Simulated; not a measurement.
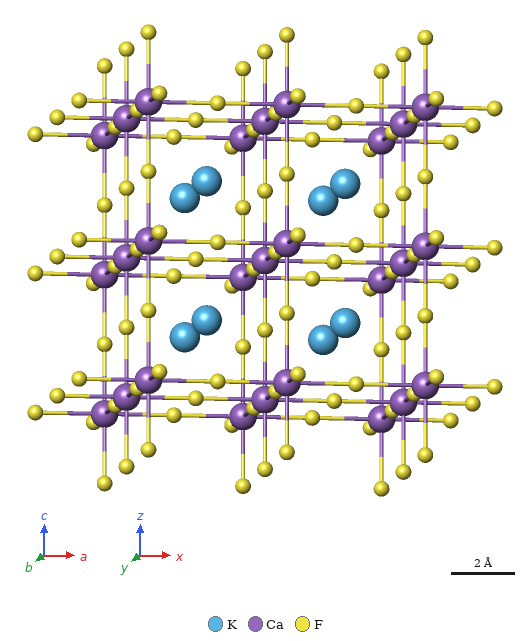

A crystal of KCaF3 (Pm-3m): the ratio of the cell's length along z to its lengths across, counted as 1 for the reference, is changed at fixed volume (a tetragonal or Bain path), with the atoms kept at their fractional coordinates. x, y and z are the Cartesian axes of the input. The picture shows the reference cell. The picture is a ball-and-stick view of the cell of the calculation, repeated 2 × 2 × 2 with one cell outlined, seen along the b axis, with a slight tilt.

All numbers below come from DFT LDA, scalar-relativistic, plane waves, PAW. Set-up: plane-wave cutoff 420 eV; k-point mesh 6 × 6 × 6; occupations gaussian; smearing width 0.05 eV; no spin polarisation. Energies (free energies at the smearing named) are counted from the cell as listed in its source, which wasn't relaxed.

```
CELL_PARAMETERS angstrom
4.48173 0.00000 0.00000
0.00000 4.48173 0.00000
0.00000 0.00000 4.48173
ATOMIC_POSITIONS crystal
K 0.50000 0.50000 0.50000
Ca 0.00000 0.00000 0.00000
F 0.00000 0.50000 0.00000
F 0.00000 0.00000 0.50000
F 0.50000 0.00000 0.00000
```

Q: Predict the energy profile (the relative ratio: 0.707, 0.780, 0.850, 0.920, 1.000, 1.100, 1.200, 1.300, 1.414).

A:
```csv
axial ratio over its reference value,E − E(ref) (meV/atom)
0.707,604
0.780,261
0.850,96
0.920,22
1.000,0
1.100,23
1.200,78
1.300,154
1.414,262
```

Of the computed points the lowest is at the relative ratio 1.00, 0 meV/atom. The unrelaxed reference is under a pressure of −5.3 GPa. The distortion takes the space group from Pm-3m to P4/mmm. At the relative ratio 1.414 the cell of the drawing goes a 4.482 → 3.993 Å, b 4.482 → 3.993 Å, c 4.482 → 5.646 Å.

Run times: 9 of the runs behind this (LDA single point; inputs of 5 atoms) took 1.9 to 4 s of wall time each (median 3.7 s), on one thread (processor not recorded). The program was a development build.
